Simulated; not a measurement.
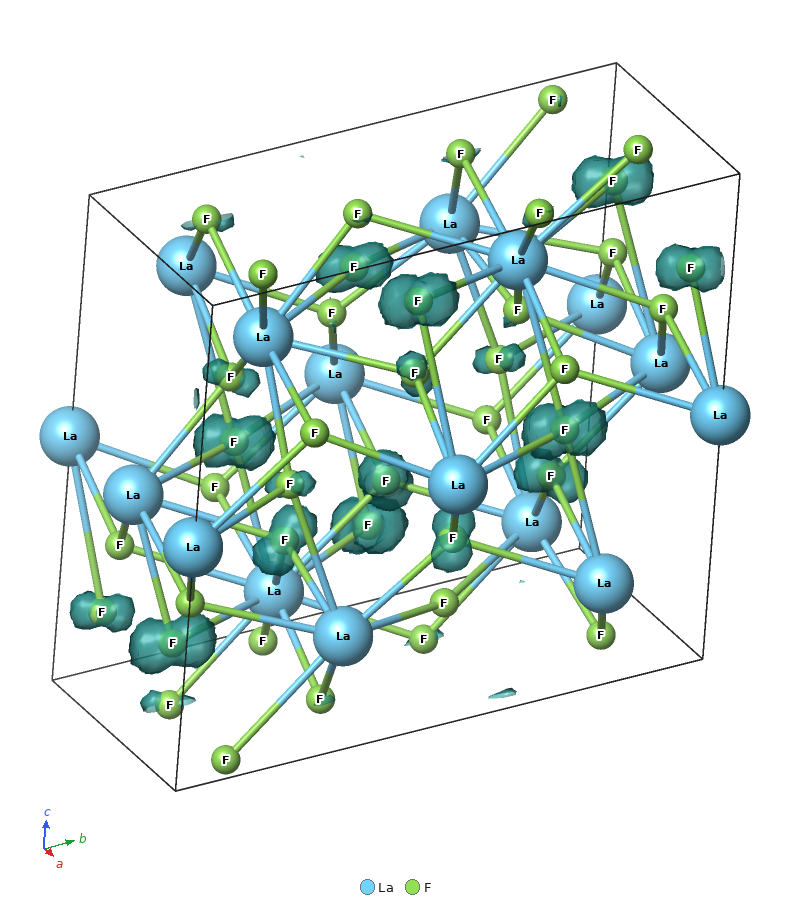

Figure 1: A lanthanum vacancy in LaF3 (48-site supercell, relaxed). Spin density (up less down): teal surfaces at +0.1, none at −0.1 e/Å³, in the supercell (defect at the centre) seen slightly off an axis.

Host space group I4/mmm; k mesh 2×2×2, Gaussian smearing of 0.05 eV; spin-polarised. The whole host distorts in the relaxation (its database cell isn't a minimum at this level), so more than the defect changes. Periodic copies of the defect are only 8.5 Å apart, so its states may overlap. The defect started at one place with small seeded moments; other sites and spin states weren't tried.

Level of theory: DFT PBE, scalar-relativistic, plane waves, PAW.

In a PAW calculation such maps are meaningful between the atoms, not at the nuclei.

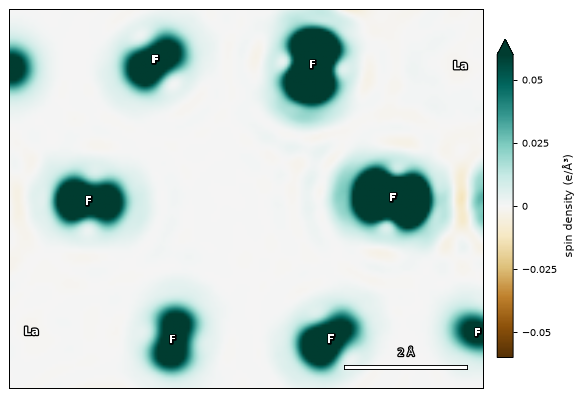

Also shown: a map on a plane through the defect site (centre) and two of its neighbours; periodic copies of the defect may show near the edges.

Question: What does the spin density show?

Answer: The supercell carries 3.0 μB.
The unpaired spin is spread like a band state of the host: about 15 % of it stands above the even share that like atoms far from the site hold, and about 35 % lies on the twelve atoms within 3.0 Å of the site, out of 47.
Shares are sums over atomic cells sized by the Bader volumes.
Semilocal functionals spread out holes in oxides and halides, where they can trap themselves on one or two anions.

Run times: 2.7 min (neutral defect) and 10 s (perfect supercell), on 4 threads of Intel(R) Xeon(R) Platinum 8488C (Sapphire Rapids) (shared host).
